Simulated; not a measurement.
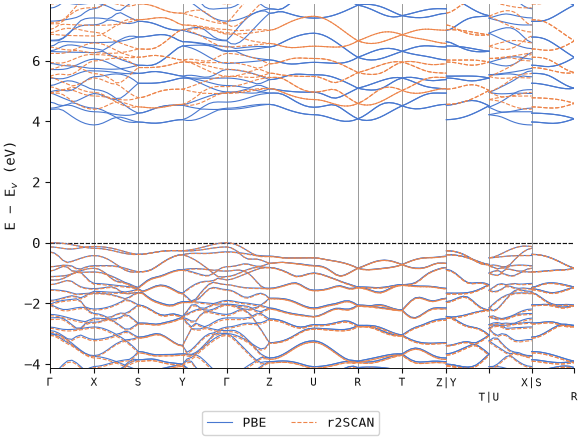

Band structures of ZrO2, space group Pca2_1 (No. 29), 12 atoms in the cell (a = 5.26 Å, b = 5.07 Å, c = 5.08 Å, α = 90.00°, β = 90.00°, γ = 90.00°), by two methods on the same cell. Each is counted from its own valence-band top.

Q: How do the methods compare?

A: PBE gives a gap of 3.88 eV along the path and r2SCAN gives a gap of 4.40 eV along the path. Over the top 3 filled bands the two differ by 0.01 eV on average.

Settings. PBE: built-in PAW, no spin polarisation, no spin-orbit coupling, 5×5×5 k mesh, 420 eV cutoff, Fermi-Dirac smearing of 0.05 eV. r2SCAN: built-in PAW, no spin polarisation, no spin-orbit coupling, 5×5×5 k mesh, 500 eV cutoff, Fermi-Dirac smearing of 0.05 eV.

In reduced coordinates of the cell that was run, X is (0, 0.5, 0), S is (0, 0.5, 0.5), Y is (0, 0, 0.5), Z is (0.5, 0, 0), U is (0.5, 0.5, 0), R is (0.5, 0.5, 0.5) and T is (0.5, 0, 0.5). The cell is at 6 GPa in PBE and 3 GPa in r2SCAN. LDA, GGA and most meta-GGA functionals understate gaps. The usual form of ZrO2 is monoclinic. r2SCAN: the PAW data sets were made with another functional.

Wall times with 12 atoms in the input: PBE band structure, 88 s; r2SCAN band structure, 1.7 min. They ran on 4 threads of Arm Neoverse N1. This isn't a like-for-like benchmark. The hosts were shared, so the times are rough. The program was a development build.
